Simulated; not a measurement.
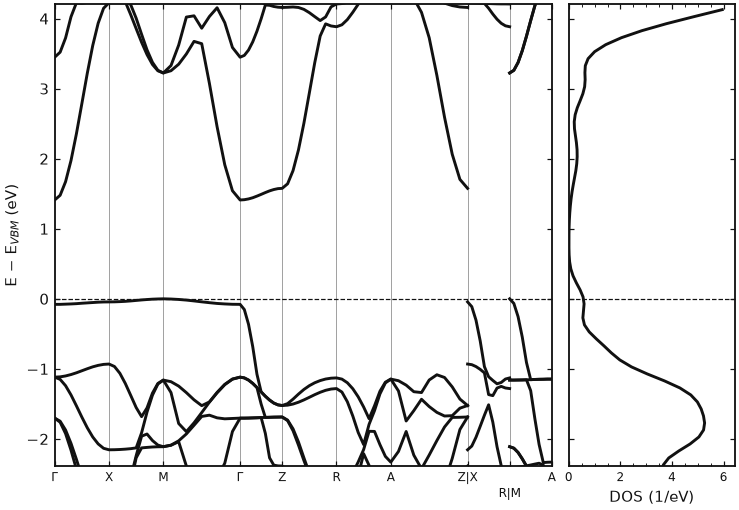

Band structure and density of states. Energies are counted from the top of the valence band. The DOS curve is built from the levels of the k mesh with Gaussians 0.55 eV wide, which also blur the band edges; ripples of that width can come from the mesh.

Q: Which of these calculations gave it?
A. NiAs-type ZrC, space group P6_3/mmc (No. 194), 4 atoms in the cell (a = 3.391 Å, c = 5.290 Å (hexagonal axes)); PBEsol+U
B. LiLaO2, space group P4/mmm, 4 atoms in the cell, relaxed with r2SCAN (a = 3.557 Å, c = 4.592 Å (tetragonal axes)); PBE
C. SrPd2As2, space group I4/mmm, 5 atoms in the primitive cell (a = 4.398 Å, c = 10.309 Å (tetragonal axes)); revPBE

A: B. The bands leave a gap. The gap along this path is 1.41 eV and indirect, from the valence-band top at M to the conduction-band bottom at Γ; the smallest direct gap is 1.49 eV, at Γ. At X the top valence band lies only 0.04 eV lower. The top valence level at M is a single band, not degenerate (spin aside). The direct gaps are 3.22 eV at M, 1.49 eV at Γ and 3.10 eV at Z. A primitive tetragonal lattice: the path Γ–X–M–Γ–Z–R–A–Z|X–R|M–A runs through the special points of its Brillouin zone.

PBE, built-in PAW set, no spin polarisation, no spin-orbit coupling, 8×8×6 k mesh, 420 eV cutoff.

Semilocal functionals put the empty 4f levels of La too low. LDA, GGA and most meta-GGA functionals understate gaps. The cell was built by a generator and needn't be a form met in nature.

Run times: 3 timed runs behind this (inputs of 4 to 5 atoms) needed 3.4 to 16 s of wall time each, on 2 threads of AMD EPYC 9R45 (Zen 5) or Intel Xeon at 2.5 GHz (Skylake/Cascade Lake), where recorded. For example: PBE band structure (4 atoms), 3.4 s; revPBE band structure (5 atoms), 9.1 s. The times give a sense of scale, and aren't a controlled comparison. Some hosts were shared, and the program was a development build.
